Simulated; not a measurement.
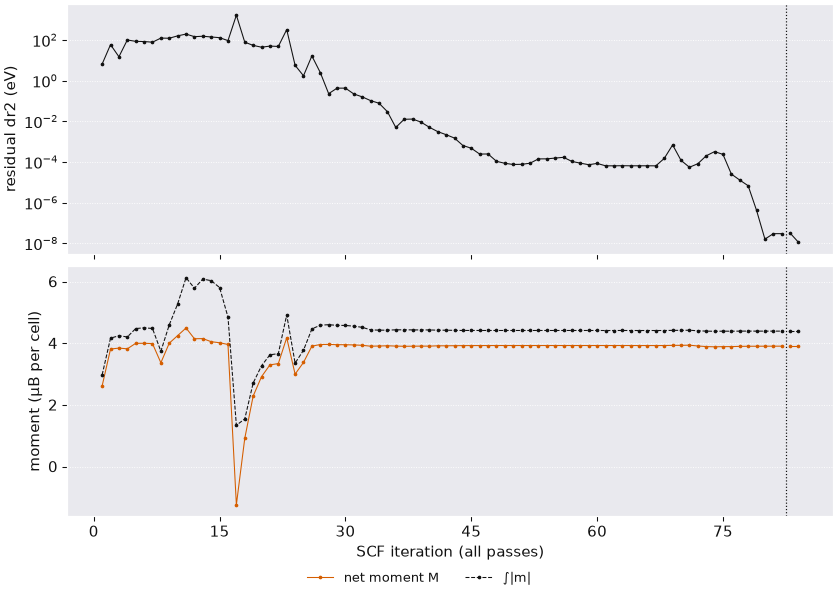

Plot: SCF iterations of a calculation: density residual dr2, magnetic moments. PrN (Fm-3m, 4 atoms in the cell); DFT, r2SCAN, PAW, plane waves, scalar-relativistic; cutoff 500 eV, 6×6×6 k-mesh, Fermi–Dirac smearing of 0.03 eV, collinear spins. Setting under test: whole orbital fillings typed (Pr1 2 up 0 down, Pr2 3 up 0 down), symmetry off, no search for lower states. The dotted line parts a first SCF on fewer bands from the closing SCF on all bands, which starts from the first one's density. dr2 is the charge part; the magnetisation has a residual of its own.

The run converged; it took 84 iterations in all. There are 2 passes, of 82 and 2 iterations. In pass 1 (steps counted along the axis), the residual lingers near 9 × 10⁻⁵ from about step 46 to 68 before it falls again. After iteration 67 the program gave up density mixing and went on by direct minimisation of the free energy. The program keeps the magnetisation out of the quasi-Newton mixer until iteration 22 and then restarts the mixer with it. The state reached needn't be the lowest one. The residual starts near 7 and ends near 10⁻⁸ eV. The net moment goes from 2.6 to 3.9 μB per cell, with excursions between −1.2 and 4.5 on the way. ∫|m| ends at 4.4 μB.

Cost: the run behind this (4 atoms in its input) took 14 min (wall time) on 2 threads (processor not recorded). The program was a development build.
